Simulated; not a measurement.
Single-point calculation of TaN

The run: single-point calculation of TaN (P6₃/mmc, 4 atoms in the cell). Method and program: DFT PBEsol, scalar-relativistic, plane waves, PAW, PAW set soft_1, no spin polarisation.

The structure derives from an entry of the Crystallography Open Database. Figures and captions count atoms from 1; the log counts them from 0 in places.

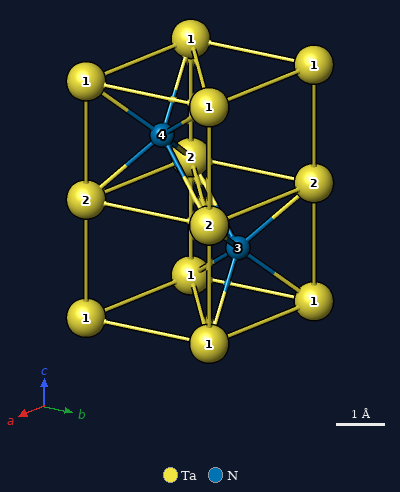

*The structure as given in the input (ball-and-stick view of the cell of the calculation, seen at an oblique angle; atoms are numbered from 1 in the order of the input). An atom can appear more than once, as a periodic image.*

Key numbers

```csv
quantity,value
outcome,converged
space group (tolerance 0.01 Å),P6₃/mmc (194)
electrons treated,36
free energy,−20376.1188 eV
Fermi energy,21.535 eV
gap on the k-point mesh,none (metallic)
pressure,20.62 GPa
largest force (length of the vector),under 0.001 eV/Å
hardware,"2 threads of Arm Neoverse N1, 98 GiB of memory available, shared host"
wall time,10 s (CPU time 19 s)
peak memory,0.4 GiB
```

Remarks

The program warns: the PAW datasets were made with another functional. Spin–orbit coupling is left out, which matters for Ta.

Input file
```yaml
crystal:
  lattice:
    - [2.8120395214, 0.0, 0.0]
    - [-1.4060197607, 2.435297662, 0.0]
    - [0.0, 0.0, 5.8600190937]
  atoms:
    - { symbol: Ta, position: [0.0, 0.0, 0.0] }
    - { symbol: Ta, position: [0.0, 0.0, 0.5] }
    - { symbol: "N", position: [0.3333333333, 0.6666666667, 0.25] }
    - { symbol: "N", position: [0.6666666667, 0.3333333333, 0.75] }
basis:
  ecutwfc: 520.0
kpoints:
  mp_grid: { grid: [15, 15, 8] }
hamiltonian:
  xc: pbesol
  pseudopotentials: { kind: paw, paw: { folder: soft_1 } }
scf:
  occupations: { method: gaussian, width: 0.15 }
output:
  forces: true
  stress: true
  eigenvalues: true
  write_density: true
  write_potential: true
  elf: true
  volumetric_format: npy
```

Command:
```bash
dft run input.yaml --threads 2 --pin off --max-ram 4096MiB --backend cpu --events-out ev --progress --plain --runs-dir out
```

Log
```
Warning: [file] the record states the generating functional pbe (its physics header spells it `PBE`), which answers neither for hamiltonian.xc's functional nor for the pbesol family's — results may be inconsistent (PPs are generated against a specific XC)
Warning: [file] the record states the generating functional pbe (its physics header spells it `PBE`), which answers neither for hamiltonian.xc's functional nor for the pbesol family's — results may be inconsistent (PPs are generated against a specific XC)
Engine: dft, aarch64-unknown-linux-gnu
Pseudopotentials: kind: paw
Pseudopotential: Ta, paw, valence charge 13, recommended cutoff 420 eV (normal), [file]
Pseudopotential: N, paw, valence charge 5, recommended cutoff 420 eV (normal), [file]
Functional definition: PBEsol
  exchange = pbesol_x
  correlation = pbesol_c
Crystal: 4 atoms, lattice volume = 40.130 Å³
Basis set: ecut = 520 eV, 1065 PW (Γ), exchange–correlation on 48×48×90 points (8 copies of the dense FFT grid, shifted against one another)
Bands: 22, of which v1, the nominal top of the filled ones, is band 18 counted from 1 (17 counted from 0)
Symmetry: 24 space group operations
Space group: P63/mmc (ITA 194), of the structure as read, at distance tolerance 3.4e-5 Å
k-points: 135 of 1800
Non-local potential: Ta, projectors of the file, l = 0: 3, l = 1: 2, l = 2: 2, l = 3: 1
Non-local potential: N, projectors of the file, l = 0: 2, l = 1: 2, l = 2: 1
PAW form: soft (Blöchl's): semilocal exchange-correlation on the pseudo side does not see the compensation charge
PAW frozen core: Ta, regenerated for the run's functional, and the local potential with it (the file was generated under x = pbe(κ = 0.804, μ = 0.2195149727645171), c = pbe(β = 0.06672455060314922))
PAW frozen core: N, regenerated for the run's functional, and the local potential with it (the file was generated under x = pbe(κ = 0.804, μ = 0.2195149727645171), c = pbe(β = 0.06672455060314922))
PAW one-centre angular grid: Ta, 590 points (default); XC on 64 Gauss nodes
PAW one-centre angular grid: N, 110 points (default); XC on 64 Gauss nodes
Initial density: superposition of atomic densities (chi_scale 0.1, normalization cell, long waves kept (reshape's long-wave potential 0.00 eV rms))
Initial wavefunctions: pseudopotential atomic-orbital guess
Functional: x = pbesol(κ = 0.804, μ = 0.12345679012345678), c = pbesol(β = 0.046)
SCF iter   1: F=—  HF=-20376.182979 eV  |F-HF|=—  |Δ(HF+E_count)|=         —  Δρ=4.33e-2  dr2=4.91e-1  ethr=3.10e-3  ⟨swp⟩=5.0  Hψ=12756  notcnv=0
preconditioner: auto → Kerker (q_TF=auto, 2.679 Å⁻¹)  [metal: Δε(μ)=0.027 eV  Ē_g=10.029 eV  σ=0.150 eV  W_gap=0.10  n_scr=10 (ndim 8)  ℏωp=26.2 eV  f_vac=0.000  D(μ)=0.81/eV (n_scr^D=2)]
SCF iter   2: F=—  HF=-20376.141839 eV  |F-HF|=—  |Δ(HF+E_count)|=   4.11e-2  Δρ=2.63e-2  dr2=1.54e-1  ethr=1.37e-3  ⟨swp⟩=1.1  Hψ=4073  notcnv=0
SCF iter   3: F=—  HF=-20376.124477 eV  |F-HF|=—  |Δ(HF+E_count)|=   1.74e-2  Δρ=7.66e-3  dr2=2.38e-2  ethr=4.28e-4  ⟨swp⟩=1.5  Hψ=3358  notcnv=0
SCF iter   4: F=—  HF=-20376.118977 eV  |F-HF|=—  |Δ(HF+E_count)|=   5.50e-3  Δρ=1.72e-3  dr2=1.28e-3  ethr=6.62e-5  ⟨swp⟩=2.0  Hψ=4271  notcnv=0
SCF iter   5: F=—  HF=-20376.118764 eV  |F-HF|=—  |Δ(HF+E_count)|=   2.13e-4  Δρ=2.45e-4  dr2=1.68e-5  ethr=3.56e-6  ⟨swp⟩=2.0  Hψ=4272  notcnv=0
SCF iter   6: F=—  HF=-20376.118762 eV  |F-HF|=—  |Δ(HF+E_count)|=   2.39e-6  Δρ=4.72e-5  dr2=9.36e-7  ethr=4.68e-8  ⟨swp⟩=2.4  Hψ=4807  notcnv=0
SCF iter   7: F=-20376.118761 eV  HF=-20376.118761 eV  |F-HF|=1.66e-8  |Δ(HF+E_count)|=   1.19e-7  Δρ=7.72e-6  dr2=2.57e-8  ethr=2.78e-10  ⟨swp⟩=10.4  Hψ=21961  notcnv=0
SCF 1 converged in 7 iterations: F = -20376.118761 eV  dr2 = 2.57e-8
  greatest PAW one-centre occupation: 0.999 electrons in one spin orbital (limit 2), on the Ta atom at site 1 (counted from 0), in its partial waves of l = 0
```

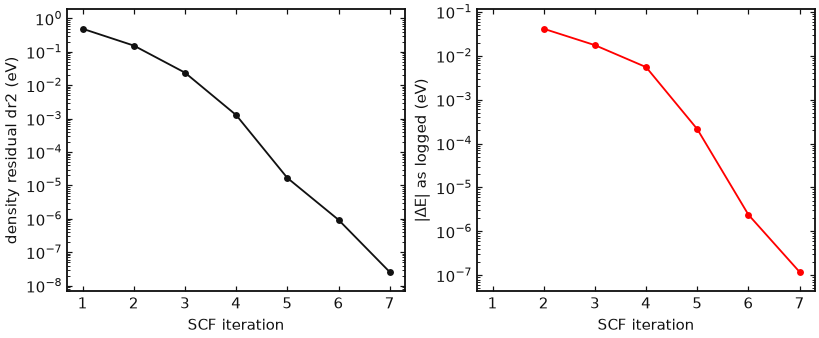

*Convergence of the self-consistent field: density residual dr2 and size of the energy change against the SCF iteration.*

The residual falls at every step.

```
SCF converged after 7 iterations
Free energy (F): -20376.118761 eV
Harris-Foulkes:  -20376.118761 eV  (|F-HF|=1.66e-8)
Internal energy: -20376.109256 eV  (E = F + TS)
E sigma→0 (E₀):  -20376.114009 eV
Entropy (-TS):   -0.009506 eV (-2.376 meV/atom)
Fermi energy:    21.534631 eV
--- Per-component energies (eV) ---
  E_band       = -54.858862
  E_kinetic    = 1057.824488
  E_local      = -1074.890679  (includes V_loc(G=0)·N_el)
  E_nonlocal   = 53.772462
  E_hartree    = 392.202888
  E_xc         = -761.375278
  E_vxc        = -624.714307  (∫ρ·V_xc dr)
  E_paw        = -16609.986990  (= ΣΔE_a)
  E_vpaw       = -251.256364  (= ΣTr[D̂ρ^β])
  E_aug_tail   = 0.000036  (compensation charges beyond the density's cutoff)
  E_ewald      = -3434.139806
  E_core_change = 0.483623  (= ΣΔE_core)
  E_smearing   = -0.009506  (= −TS)
  E_closure    = 0.000000  (closes the sum)
  Σ components = -20376.118761   (vs F -20376.118761, Δ=0.00e0)
--- Forces (eV/Å), atoms counted from 1 ---
  atom   1  Ta     0.00000000     0.00000000     0.00000000
  atom   2  Ta     0.00000000     0.00000000    -0.00000000
  atom   3  N      0.00000000    -0.00000000     0.00000000
  atom   4  N      0.00000000     0.00000000     0.00000000
  max |Σ_I F_I| component: 7.40e-17 eV/Å
--- Stress (GPa, compression-positive) ---
       26.158624       0.000000       0.000000
        0.000000      26.158624       0.000000
        0.000000       0.000000       9.547361
  P = ⅓ Tr σ = 20.6215 GPa (206.215 kbar)
--- Band table (eV; the first three rows and the last of 135) ---
  k-point 0: bands = ["-46.6337", "-46.5898", "-13.9300", "-13.0279", "-12.5777", "-12.5777", "-12.5087", "-12.5087", "3.5263", "6.3338", "11.8369", "16.6722", "16.6722", "16.7830", "17.9070", "19.6951", "19.6951", "21.2884", "21.2884", "22.3335", "22.3335", "23.6535"]
  k-point 1: bands = ["-46.6320", "-46.5915", "-13.8982", "-13.0651", "-12.5751", "-12.5751", "-12.5114", "-12.5114", "3.6140", "6.1857", "12.0236", "16.4076", "16.7374", "16.7374", "18.2574", "19.3832", "19.3832", "21.5998", "21.5998", "22.3758", "22.3758", "23.3548"]
  k-point 2: bands = ["-46.6273", "-46.5962", "-13.8066", "-13.1697", "-12.5677", "-12.5677", "-12.5189", "-12.5189", "3.8675", "5.7993", "12.5262", "15.6953", "16.9310", "16.9310", "18.7970", "18.7970", "18.9215", "22.1470", "22.1470", "22.4896", "22.4896", "22.5974"]
  k-point 134: bands = ["-46.4605", "-46.4605", "-13.6078", "-13.6078", "-13.5876", "-13.5876", "-13.1249", "-13.1249", "6.2328", "6.2328", "13.8536", "13.8536", "15.6403", "15.6403", "15.6527", "15.6527", "21.0653", "21.0653", "24.4679", "24.4679", "25.2942", "25.2942"]
```

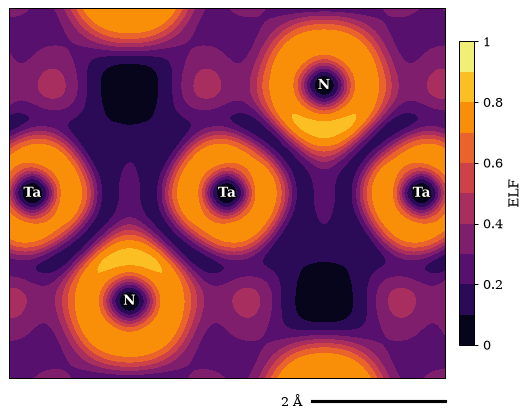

*Electron localisation function on the (110) plane of the conventional cell.*

Ta–N (2.19 Å): the ELF is about 0.15 at the midpoint; no shared pair; the contact is polar. Ta–Ta (2.93 Å): the ELF is about 0.20 at the midpoint (no shared electron pair). The strong features right at Ta lie inside the PAW spheres (semicore, d or f shells) and say nothing about bonding. The plotted fields are those of the smooth pseudo-waves, so they aren't physical inside the PAW spheres.

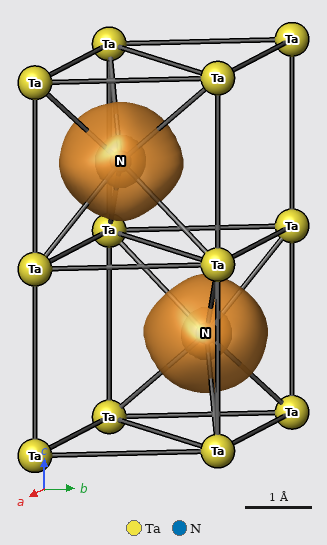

*Isosurface of the electron localisation function at 0.6 (orange), seen slightly off an axis. Only the valence region is drawn (cores and ρ < 0.01 e/Å³ removed). Sticks mark near contacts. The outline is the cell set on symmetry axes.*

Along the contacts the grid gives the following. Ta–N (2.19 Å): the ELF is about 0.15 at the midpoint; a polar contact without a shared pair, in a metal. Ta–Ta (2.81 Å): the ELF is about 0.25 at the midpoint (no shared electron pair).
